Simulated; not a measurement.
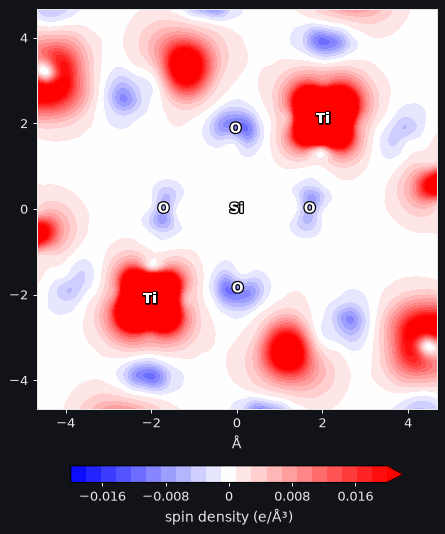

Figure 1: Interstitial Si in TiO2 (48-site supercell, relaxed). Spin density (up less down): a map on a plane through the defect site (centre) and two of its neighbours; periodic copies of the defect may show near the edges.

Host space group Imma; k mesh 2×2×2, Gaussian smearing of 0.05 eV; spin-polarised. The Si atom has relaxed 1.1 Å away from where it was put; distances are from its end position. The host cell comes from a database of computed structures, not from a measurement. Periodic copies of the defect are only 6.6 Å apart, so its states may overlap. The defect started at one place with small seeded moments; other sites and spin states weren't tried.

Level of theory: DFT PBE, scalar-relativistic, plane waves, PAW.

Core electrons are frozen (PAW), so the fields are smoothed inside the atomic spheres.

Q: What does the spin density show?

A: The supercell carries 4.0 μB. The unpaired spin is spread over 14 of the cell's 16 Ti atoms, so it isn't localised in this cell: under 10 % lies on the seven atoms within 1.9 Å of the site, out of 49. Shares are sums over atomic cells sized by the Bader volumes. Semilocal functionals often fail to trap an extra electron as a polaron in such oxides.

Run times: 2.6 min (neutral defect) and 7.9 s (perfect supercell), on 4 threads of Intel(R) Xeon(R) 6975P-C (Granite Rapids), on a shared host.
